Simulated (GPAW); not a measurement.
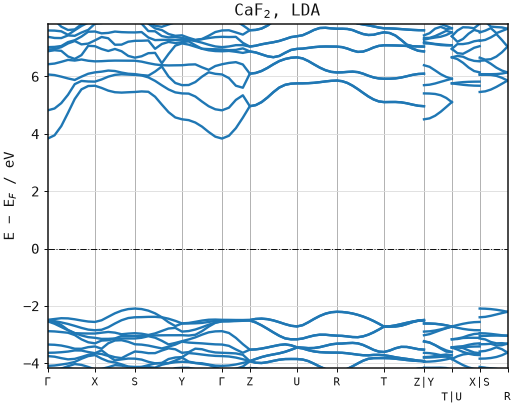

Band structure of CaF₂, space group Pmc2_1, 6 atoms in the cell (a = 3.53 Å, b = 4.17 Å, c = 5.98 Å, α = 90.00°, β = 90.00°, γ = 90.00°). Computed with GPAW 26.7.0: LDA, the program's PAW data sets (release 1.2.1) made for this functional, no spin polarisation, no spin-orbit coupling, 5×4×3 k mesh, 800 eV cutoff. Energies are counted from the Fermi level.

The bands leave a gap. The gap along this path is 5.93 eV and indirect, from the valence-band top at S to the conduction-band bottom at Γ; the smallest direct gap is 6.32 eV, at Γ. The top valence level at S is a single band, not degenerate (spin aside). The top valence band spans 0.6 eV and the lowest conduction band 2.0 eV. The direct gaps are 7.46 eV at Z, 6.32 eV at Γ and 7.12 eV at Y.

LDA, GGA and most meta-GGA functionals understate gaps. The cell is at −9 GPa in this functional. The usual form of CaF2 is fluorite. In reduced coordinates of the cell that was run, X is (0.5, 0, 0), S is (0.5, 0.5, 0), Y is (0, 0.5, 0), Z is (0, 0, 0.5), U is (0.5, 0, 0.5), R is (0.5, 0.5, 0.5) and T is (0, 0.5, 0.5).

Cost: the LDA band structure behind this (6 atoms in its input) took 7.2 min (wall time) on one thread of Intel Xeon at 2.5 GHz (Skylake/Cascade Lake). The host was shared, so the time is rough.
